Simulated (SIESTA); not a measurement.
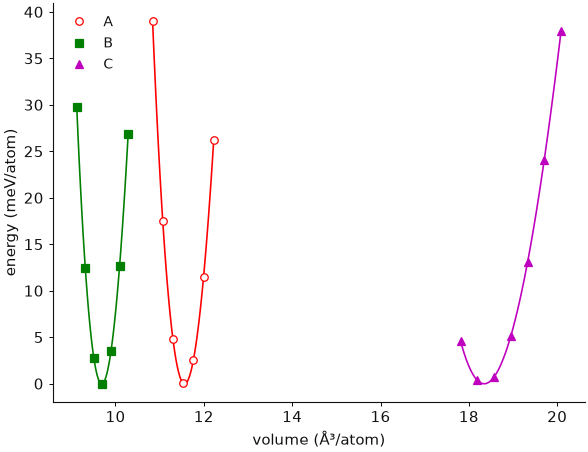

The plot gives the computed energy against volume, with one curve for each compound, for Ag₂S, HfO₂ and TiO₂ (all in space group P2_1/c (No. 14)). The labels are replaced by letters.

Method: DFT in numerical atomic orbitals with pseudopotentials, no spin polarisation; energies at scaled volumes of the given cell, shape and fractions fixed, counted from the fit's minimum, third-order Birch-Murnaghan fit (SIESTA 5.4.2). Level: PBEsol.

- occupations: Fermi–Dirac
- smearing width: 0.05 eV
- potentials: PseudoDojo 0.4 standard, converted to PSML, two zetas on semicore shells

Question: Which letter stands for which compound?

Answer: A: HfO2; B: TiO2; C: Ag2S.

Limits of the calculation: mulliken charges of long orbitals; short basis over semicore shells (HfO2, Ag2S); the atomic fractions, and in a volume scan the shape, are frozen while scaling, which makes layered, chain and framework solids too stiff.

Timing: 3 timed runs behind this (PBEsol equation of state; inputs of 12 atoms) needed 21 to 29 min of wall time each, on one thread of Arm Neoverse V1 or Arm Neoverse V2. The hosts were shared with other jobs, which can slow a run.
